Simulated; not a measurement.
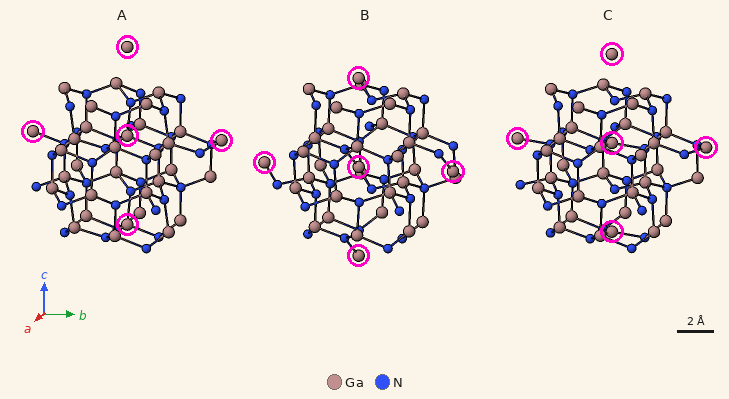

3 geometries from a converged minimum-energy path of GaN with a Ga vacancy (15 atoms in the cell, charge -1), shuffled. A ball-and-stick model of the atoms within 5.8 Å of the middle of the path, seen slightly off an axis. The moving atom is ringed, with any periodic copies. Bonds to atoms that aren't drawn are left out.

These are results of an electronic-structure code, DFT PBE, scalar-relativistic, plane waves, PAW, not measurements. Set-up: plane-wave cutoff 420 eV; k-point mesh 2 × 2 × 2; Fermi-Dirac smearing 0.05 eV; 5 movable images; climbing image; force threshold 0.03 eV/Å; iteration limit 57; optimiser FIRE; starting path by straight interpolation.

> Which frame is the top of the path?

B. In order along the path, whose images run from 0 to 6: B (image 2, +2.68 eV), C (image 5, +0.81 eV), A (image 6, 0.00 eV). It is a vacancy jump: a nearby atom moves into the empty site and leaves its own site empty. A Ga atom travels furthest, 3.17 Å from end to end, roughly along [−1 1 2], on a path that bends up to 0.33 Å away from the straight line. At the highest image its nearest neighbour (N) is 1.77 Å away, against 1.88 Å at the start, and the surrounding atoms stand up to 0.22 Å off the mean of their end positions.

Limits of the set-up: the k-point mesh may be coarse for a cell with partly filled bands; the periodic images lie only 5.2 Å apart, so the values are limited by the cell's size; the cell is charged, on a uniform background, and energies carry no finite-size correction.

PAW datasets: the set soft_1.

Time and hardware: the PBE path search behind this (15 atoms in its input) took 26 min of wall time on one thread of Arm Neoverse V1, with a peak memory of 0.76 GiB. Launch command: `dft run input.yaml --threads 1 --pin off --max-ram 3072MiB --backend cpu --events-out ev --progress --plain --runs-dir out`. The host was shared, so the time is rough. The program was a development build.
